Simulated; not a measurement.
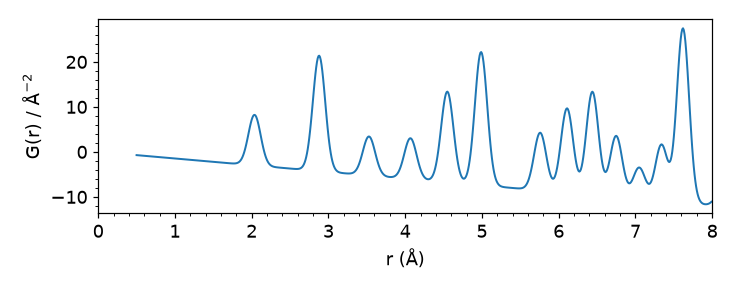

Simulated X-ray pair distribution function, G(r) = R(r)/r − 4πρ₀r, summed over the atomic distances of the structure with each pair weighted by the product of the atomic numbers (X-ray weights at Q = 0); every distance is a Gaussian of σ = 0.08 Å. There is no Q-range truncation.

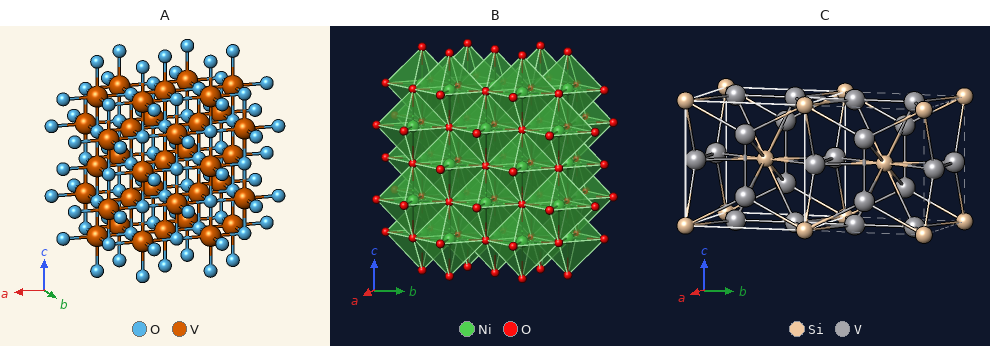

Candidate structures:

A. VO, a = 4.071 Å, b = 4.071 Å, c = 4.071 Å, α = 90.00°, β = 90.00°, γ = 90.00°, Fm-3m

B. NiO, a = 4.168 Å, b = 4.168 Å, c = 4.168 Å, α = 90.00°, β = 90.00°, γ = 90.00°, Fm-3m

C. V3Si, a = 4.712 Å, b = 4.712 Å, c = 4.712 Å, α = 90.00°, β = 90.00°, γ = 90.00°, Pm-3n

All cells are input geometries of electronic-structure calculations (not necessarily at equilibrium).

### From which structure was the curve computed?

Candidate A, VO, Fm-3m (first clear peaks at 2.04 Å (O–V) and 2.88 Å (V–V)). The others: B would give first clear peaks at 2.08 Å (Ni–O) and 2.95 Å (Ni–Ni); C would give first clear peaks at 2.36 Å (V–V) and 2.63 Å (Si–V).

Timing: 3 timed runs behind this (inputs of 4 to 8 atoms) took 4.2 to 7.8 s of wall time each, on 2 threads (processor not recorded). The program was a development build.
